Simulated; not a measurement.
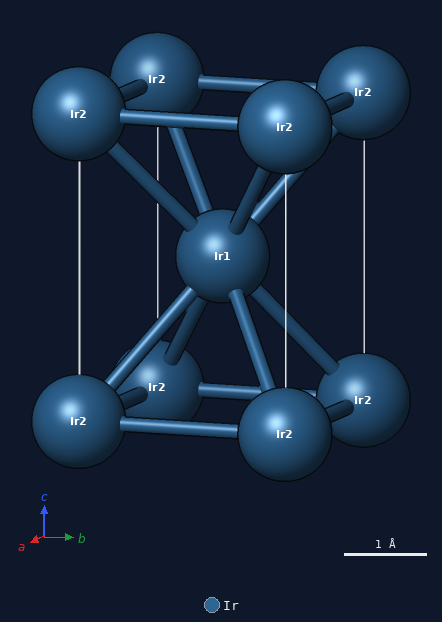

Fig. 1: The input geometry of the first run (ball-and-stick view of the cell of the calculation, seen slightly off an axis; atoms are numbered from 1 in the order of the input). An atom can appear more than once, as a periodic image.

## Ir: one change and its effect

System: Ir (2 atoms in the cell).
Method of the first run: DFT PBEsol, scalar-relativistic, plane waves, PAW, no spin polarisation.

The structure derives from an entry of the Crystallography Open Database. Text and figures count atoms from 1; the logs count them from 0 in places.

## Input, the first run
```yaml
crystal:
  lattice:
    - [0.0, -1.9151152069, -1.9151152069]
    - [0.0, 1.9151152069, -1.9151152069]
    - [3.8302304138, 0.0, 0.0]
  atoms:
    - { symbol: Ir, position: [0.497278303, 0.5028332228, 0.501474435] }
    - { symbol: Ir, position: [0.002721697, -0.0028332228, -0.001474435] }
basis:
  ecutwfc: 420
kpoints:
  mp_grid: { grid: [12, 12, 10] }
hamiltonian:
  xc: pbesol
scf:
  occupations: { method: gaussian, width: 0.15 }
output:
  forces: true
  stress: true
  eigenvalues: true
```

Launched with:
```bash
dft run input.yaml --threads 2 --pin off --max-ram 5120MiB --backend cpu --events-out ev --progress --plain --runs-dir out
```

Hardware: 2 threads of Intel Xeon (Sapphire Rapids), 192 GiB of memory available, shared host.

## Output, shortened to warnings, some set-up lines, iterations and results (the first run)
```
Basis set: ecut = 420 eV, 537 PW (Γ), exchange–correlation on 40×40×54 points (8 copies of the dense FFT grid, shifted against one another)
Symmetry: 2 space group operations
k-points: 724 of 1440
Initial density: superposition of atomic densities (neutral atoms: chi_scale 0, normalization atom), corrected by the library's trained network
[...]
SCF iter   1: F=—  HF=-23598.088430 eV  |F-HF|=—  |Δ(HF+E_count)|=         —  Δρ=5.98e-3  dr2=4.49e-3  ethr=1.77e-3  ⟨swp⟩=4.4  Hψ=56886  notcnv=0
SCF iter   2: F=—  HF=-23598.089192 eV  |F-HF|=—  |Δ(HF+E_count)|=   7.62e-4  Δρ=3.31e-3  dr2=1.32e-3  ethr=1.32e-5  ⟨swp⟩=2.0  Hψ=26470  notcnv=0
SCF iter   3: F=—  HF=-23598.089142 eV  |F-HF|=—  |Δ(HF+E_count)|=   4.94e-5  Δρ=1.40e-4  dr2=2.44e-6  ethr=3.89e-6  ⟨swp⟩=2.0  Hψ=21366  notcnv=0
SCF iter   4: F=—  HF=-23598.089147 eV  |F-HF|=—  |Δ(HF+E_count)|=   4.65e-6  Δρ=3.25e-5  dr2=3.00e-7  ethr=7.18e-9  ⟨swp⟩=2.1  Hψ=27375  notcnv=0
SCF iter   5: F=—  HF=-23598.089147 eV  |F-HF|=—  |Δ(HF+E_count)|=   5.94e-8  Δρ=1.89e-5  dr2=2.64e-7  ethr=8.83e-10  ⟨swp⟩=2.0  Hψ=25101  notcnv=0
SCF iter   6: F=-23598.089147 eV  HF=-23598.089147 eV  |F-HF|=3.60e-10  |Δ(HF+E_count)|=   8.20e-8  Δρ=5.02e-6  dr2=1.73e-9  ethr=2.94e-10  ⟨swp⟩=2.5  Hψ=53488  notcnv=0
SCF 1 converged in 6 iterations: F = -23598.089147 eV  dr2 = 1.73e-9
SCF converged after 6 iterations
Free energy (F): -23598.089147 eV
Harris-Foulkes:  -23598.089147 eV  (|F-HF|=3.60e-10)
Internal energy: -23598.072282 eV  (E = F + TS)
E sigma→0 (E₀):  -23598.080714 eV
Entropy (-TS):   -0.016865 eV (-8.433 meV/atom)
Fermi energy:    25.876420 eV
--- Per-component energies (eV) ---
  E_band       = -164.343982
  E_kinetic    = 1246.973595
  E_local      = -2116.197860  (includes V_loc(G=0)·N_el)
  E_nonlocal   = 151.595122
  E_hartree    = 811.078775
  E_xc         = -533.367828
  E_vxc        = -599.881009  (∫ρ·V_xc dr)
  E_paw        = -18177.437679  (= ΣΔE_a)
  E_vpaw       = -468.991257  (= ΣTr[D̂ρ^β])
  E_aug_tail   = 0.000102  (compensation charges beyond the density's cutoff)
  E_ewald      = -4981.247078
  E_core_change = 0.530570  (= ΣΔE_core)
  E_smearing   = -0.016865  (= −TS)
  E_closure    = 0.000000  (closes the sum)
  Σ components = -23598.089147   (vs F -23598.089147, Δ=0.00e0)
--- Forces (eV/Å), atoms counted from 1 ---
  atom   1  Ir    -0.15610017    -0.16069361     0.00325482
  atom   2  Ir     0.15610017     0.16069361    -0.00325482
  max |Σ_I F_I| component: 0.00e0 eV/Å
--- Stress (GPa, compression-positive) ---
        0.110674       0.086233      -0.001730
        0.086233      -0.012569       0.000679
       -0.001730       0.000679      -0.153044
  P = ⅓ Tr σ = -0.0183 GPa (-0.183 kbar)
```

The input of the second run differs as follows (lines with − go, lines with + come):
```diff
-  xc: pbesol
+  xc: lda
```

What does this change do to the results?

The total energies belong to different methods, so their difference says nothing on which is more stable or more accurate. The pressure goes from −0.02 to −5.93 GPa. The functional changes from PBEsol to LDA. Along LDA, PBEsol, PBE and RPBE the binding weakens and the preferred volume grows, so the same cell is under more pressure with the later ones. The number of SCF iterations is the same.

## Output, shortened to warnings, some set-up lines, iterations and results (the second run)
```
Basis set: ecut = 420 eV, 537 PW (Γ)
Symmetry: 2 space group operations
k-points: 724 of 1440
Initial density: superposition of atomic densities (neutral atoms: chi_scale 0, normalization atom), corrected by the library's trained network
[...]
SCF iter   1: F=—  HF=-23326.798112 eV  |F-HF|=—  |Δ(HF+E_count)|=         —  Δρ=6.06e-3  dr2=1.69e-3  ethr=1.77e-3  ⟨swp⟩=4.4  Hψ=56893  notcnv=0
SCF iter   2: F=—  HF=-23326.799505 eV  |F-HF|=—  |Δ(HF+E_count)|=   1.39e-3  Δρ=3.43e-3  dr2=5.79e-4  ethr=4.96e-6  ⟨swp⟩=2.0  Hψ=27201  notcnv=0
SCF iter   3: F=—  HF=-23326.799668 eV  |F-HF|=—  |Δ(HF+E_count)|=   1.63e-4  Δρ=2.25e-4  dr2=3.86e-6  ethr=1.70e-6  ⟨swp⟩=1.0  Hψ=15141  notcnv=0
SCF iter   4: F=—  HF=-23326.799666 eV  |F-HF|=—  |Δ(HF+E_count)|=   1.71e-6  Δρ=4.62e-5  dr2=2.43e-7  ethr=1.14e-8  ⟨swp⟩=2.0  Hψ=27399  notcnv=0
SCF iter   5: F=-23326.799666 eV  HF=-23326.799666 eV  |F-HF|=1.53e-8  |Δ(HF+E_count)|=   3.41e-8  Δρ=1.23e-5  dr2=2.51e-8  ethr=7.13e-10  ⟨swp⟩=2.0  Hψ=21605  notcnv=0
SCF iter   6: F=-23326.799666 eV  HF=-23326.799666 eV  |F-HF|=4.09e-9  |Δ(HF+E_count)|=   4.06e-9  Δρ=4.05e-6  dr2=5.09e-9  ethr=7.37e-11  ⟨swp⟩=2.4  Hψ=53186  notcnv=0
SCF 1 converged in 6 iterations: F = -23326.799666 eV  dr2 = 5.09e-9
SCF converged after 6 iterations
Free energy (F): -23326.799666 eV
Harris-Foulkes:  -23326.799666 eV  (|F-HF|=4.09e-9)
Internal energy: -23326.782848 eV  (E = F + TS)
E sigma→0 (E₀):  -23326.791257 eV
Entropy (-TS):   -0.016819 eV (-8.409 meV/atom)
Fermi energy:    25.687563 eV
--- Per-component energies (eV) ---
  E_band       = -170.756624
  E_kinetic    = 1247.940541
  E_local      = -2126.377264  (includes V_loc(G=0)·N_el)
  E_nonlocal   = 159.440835
  E_hartree    = 812.633751
  E_xc         = -533.482417
  E_vxc        = -600.602399  (∫ρ·V_xc dr)
  E_paw        = -17906.514500  (= ΣΔE_a)
  E_vpaw       = -476.426616  (= ΣTr[D̂ρ^β])
  E_aug_tail   = 0.000079  (compensation charges beyond the density's cutoff)
  E_ewald      = -4981.247078
  E_core_change = 0.823204  (= ΣΔE_core)
  E_smearing   = -0.016819  (= −TS)
  E_closure    = -0.000000  (closes the sum)
  Σ components = -23326.799666   (vs F -23326.799666, Δ=0.00e0)
--- Forces (eV/Å), atoms counted from 1 ---
  atom   1  Ir    -0.14839382    -0.15407181     0.00312081
  atom   2  Ir     0.14839382     0.15407181    -0.00312081
  max |Σ_I F_I| component: 0.00e0 eV/Å
--- Stress (GPa, compression-positive) ---
       -5.760627       0.085382      -0.001713
        0.085382      -5.945205       0.000662
       -0.001713       0.000662      -6.078124
  P = ⅓ Tr σ = -5.9280 GPa (-59.280 kbar)
```

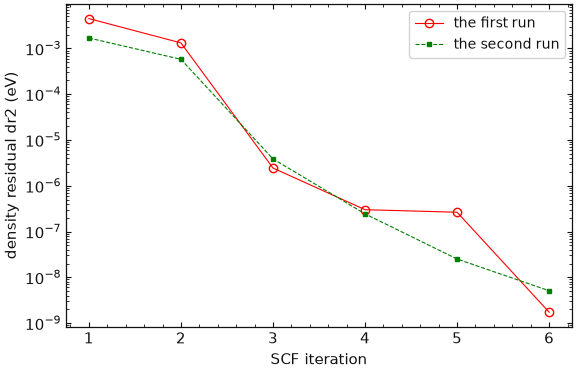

Fig. 2: Convergence of the two runs: density residual dr2 against the SCF iteration. The first run takes 6 iterations in all, and the second run takes 6.

## The two runs side by side

| quantity | the first run | the second run |
| --- | --- | --- |
| outcome | converged | converged |
| free energy per atom (eV) | −11799.0446 | −11663.3998 |
| energy per atom, smearing taken to zero (eV) | −11799.0404 | −11663.3956 |
| gap on the mesh (eV) | 0.00 | 0.00 |
| pressure (GPa) | −0.02 | −5.93 |
| largest force (eV/Å) | 0.224 | 0.214 |
| SCF iterations | 6 | 6 |
| irreducible k-points | 724 | 724 |
| plane waves at Γ | 537 | 537 |
| wall time (shared host) | 11 s | 11 s |

For both runs: Spin–orbit coupling is left out, which matters for Ir. For the second run: The cell is under a tension of 5.9 GPa at this level, so it is not at its volume of zero pressure.
